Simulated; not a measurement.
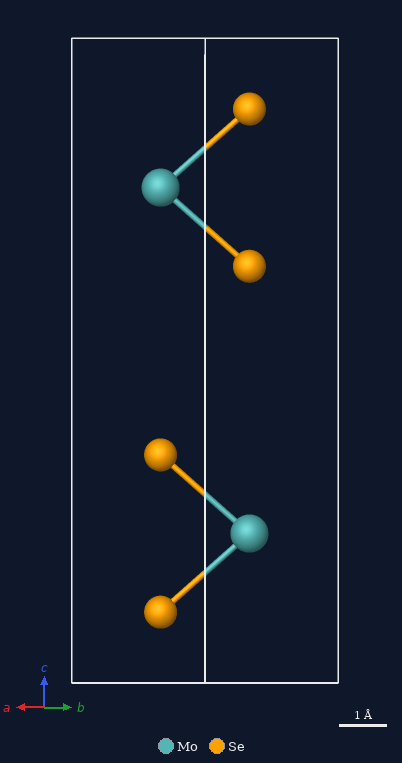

A ball-and-stick rendering, viewed along [110]. The conventional unit cell is outlined; an atom on or near a face, edge or corner is repeated at each equivalent position.

Lattice: a = 3.28 Å, b = 3.28 Å, c = 13.73 Å, α = 90.00°, β = 90.00°, γ = 120.00°.

> Read off the composition.

MoSe2. The cell holds 2 Mo, 4 Se, counting shared atoms by their share.

> Describe the bonded network.

The contacts within bonding distance build MoSe2 layers parallel to (001).

The cell started as a structure as deposited in the Crystallography Open Database. The crystal was then opened or pressed together across a cut. It went into a calculation with the program.

The PBE+D3(BJ) single point behind this (6 atoms in its input) took 2.4 s on 2 threads of Intel Xeon 6975P-C (Granite Rapids), with a peak memory of 0.53 GiB. The host was shared with other jobs. The program was a development build.
